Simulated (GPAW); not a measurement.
System: Sr₃SnO, space group Pm-3m (No. 221).

Structure:
```cif
data_structure
_symmetry_space_group_name_H-M 'P 1'
_symmetry_Int_Tables_number 1
_cell_length_a 5.1200
_cell_length_b 5.1200
_cell_length_c 5.1200
_cell_angle_alpha 90.000
_cell_angle_beta 90.000
_cell_angle_gamma 90.000
_cell_volume 134.22
loop_
_atom_site_label
_atom_site_type_symbol
_atom_site_fract_x
_atom_site_fract_y
_atom_site_fract_z
_atom_site_occupancy
Sn1 Sn 0.00000 0.00000 0.00000 1
Sr1 Sr 0.50000 0.50000 0.00000 1
Sr2 Sr 0.50000 0.00000 0.50000 1
Sr3 Sr 0.00000 0.50000 0.50000 1
O1 O 0.50000 0.50000 0.50000 1
```

How it was computed, with GPAW 26.7.0: PAW DFT in plane waves, on a grid or in atomic orbitals, no spin polarisation; energies at scaled volumes of the given cell, shape and fractions fixed, counted from the fit's minimum, third-order Birch-Murnaghan fit. Level: LDA.

```json
{"setting": "k mesh", "value": "4×4×4"}
{"setting": "occupations", "value": "Fermi–Dirac"}
{"setting": "smearing width", "value": "0.05 eV"}
{"setting": "potentials", "value": "JTH PAW 2.0"}
{"setting": "wave cutoff", "value": "800 eV"}
{"setting": "program settings", "value": "basis pw"}
```

Predict the energy against volume. The volume takes the values 25.23, 25.77, 26.31, 26.84, 27.38, 27.92, 28.45 Å³/atom.

A third-order Birch–Murnaghan fit gives V0 = 25.33 Å³/atom, B0 = 54.8 GPa and B′ = 4.4. The energy rises from 0.07 meV/atom at volume 25.23 Å³/atom to 53.31 meV/atom at 28.45 Å³/atom.

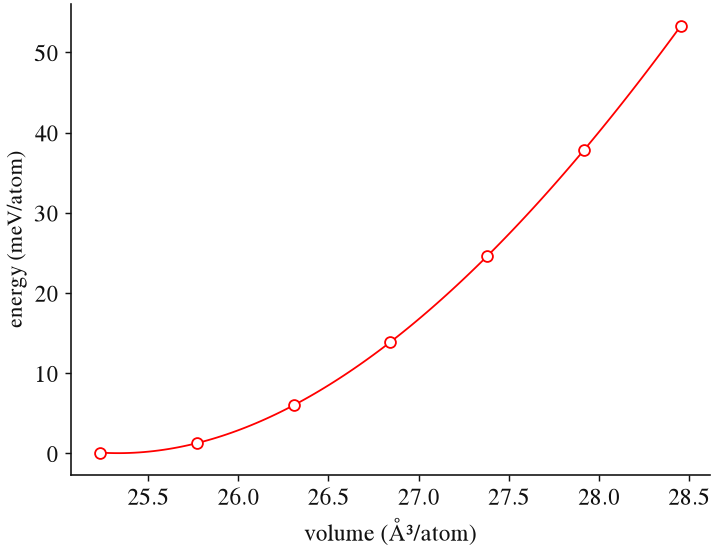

Note: the fit and the printed pressures don't fully agree, or the minimum lies near the end of the range; outside data set cut short.

The LDA equation of state behind this (5 atoms in its input) needed 3.7 min on one thread of AMD EPYC 9R14 (Zen 4). The host was shared with other jobs, which can slow a run.
